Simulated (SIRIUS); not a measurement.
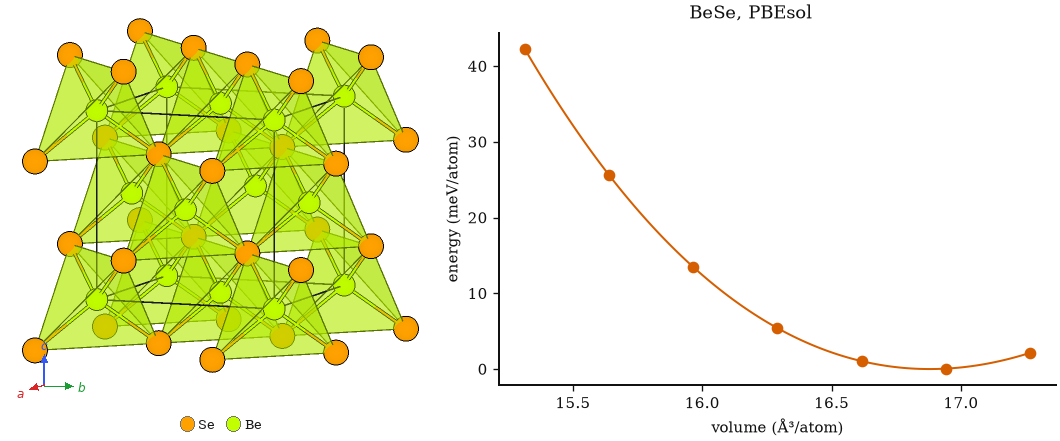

Method: plane-wave DFT, no spin polarisation; energies at scaled volumes of the given cell, shape and fractions fixed, counted from the fit's minimum, third-order Birch-Murnaghan fit (SIRIUS 7.12.0). Level: PBEsol.

k mesh 9×9×9; occupations Fermi–Dirac; smearing width 0.05 eV; potentials dojo sr pbesol 0.4.1 standard; wave cutoff 1202 eV; density cutoff 4809 eV.

Starting cell:
```
CELL_PARAMETERS angstrom
0.00000 2.53500 2.53500
2.53500 0.00000 2.53500
2.53500 2.53500 0.00000
ATOMIC_POSITIONS crystal
Se 0.75000 0.75000 0.75000
Be 0.00000 0.00000 0.00000
```

Energy against volume for BeSe, space group F-43m (No. 216). The conventional cell is drawn beside the plot.

A third-order Birch–Murnaghan fit gives V0 = 16.88 Å³/atom, B0 = 79.7 GPa and B′ = 3.9. The energy is 42.28 meV/atom at volume 15.31 Å³/atom and 2.15 meV/atom at 17.27 Å³/atom; the lowest computed point is at volume 16.94 Å³/atom (0.06 meV/atom).

Timing: the PBEsol equation of state behind this (2 atoms in its input) took 3 min of wall time on one thread of Intel Xeon Platinum 8488C (Sapphire Rapids). The host was shared with other jobs.
